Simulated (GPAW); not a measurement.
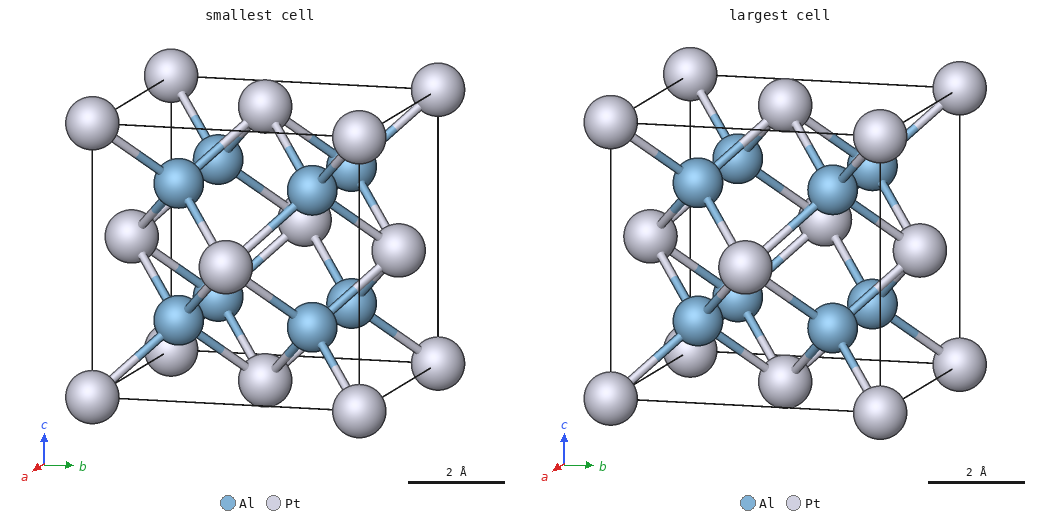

Al2Pt, fluorite (CaF₂ type), space group Fm-3m (No. 225), relaxed (cell and atoms, zero pressure) with five choices of dispersion term on top of PBEsol; the smallest and the largest of the relaxed conventional cells are drawn to one scale (sticks follow a distance rule). The start was a structure as deposited in the Crystallography Open Database.

Alike in all runs: GPAW 26.7.0; functional PBEsol; potentials PAW data sets generated in the run's folder for this functional; cutoff 600 eV; k mesh 8 × 8 × 8 on the run's cell of 3 atoms; occupations fermi-dirac, width 0.05 eV; no spin polarisation; no spin-orbit coupling. All runs are metallic.

| level | volume (Å³/atom) | a (Å) |
| --- | --- | --- |
| D3 | 16.68 | 5.850 |
| D4 | 16.87 | 5.872 |
| D3(BJ) | 16.67 | 5.848 |
| D3(BJ)-ATM | ? | ? |
| none | 17.14 | 5.903 |

Q: What does D3(BJ)-ATM give?

A: Volume 16.75 Å³/atom; a 5.857 Å. That is between D3 and D4 in volume.

Q: Order the levels by the relaxed volume, smallest first.

A: D3(BJ) (16.67 Å³/atom), D3 (16.68 Å³/atom), D3(BJ)-ATM (16.75 Å³/atom), D4 (16.87 Å³/atom), none (17.14 Å³/atom). Rows within a few tenths of a per cent can't be told apart.

Caveat: later steps reuse the first step's grids; pairwise dispersion terms can overbind metals strongly; spin-orbit coupling is left out, which matters for Pt, if less for volumes and forces than for levels.

Cost: 5 timed runs behind this (inputs of 3 atoms) needed 53 s to 1.7 min of wall time each (median 57 s), on one thread of Arm Neoverse V2. Of these: PBEsol cell relaxation, 53 s; PBEsol+D3(BJ) cell relaxation, 57 s; PBEsol+D3 cell relaxation, 57 s; PBEsol+D4 cell relaxation, 1.7 min. This isn't a like-for-like benchmark. The hosts were shared with other jobs, which can slow a run.
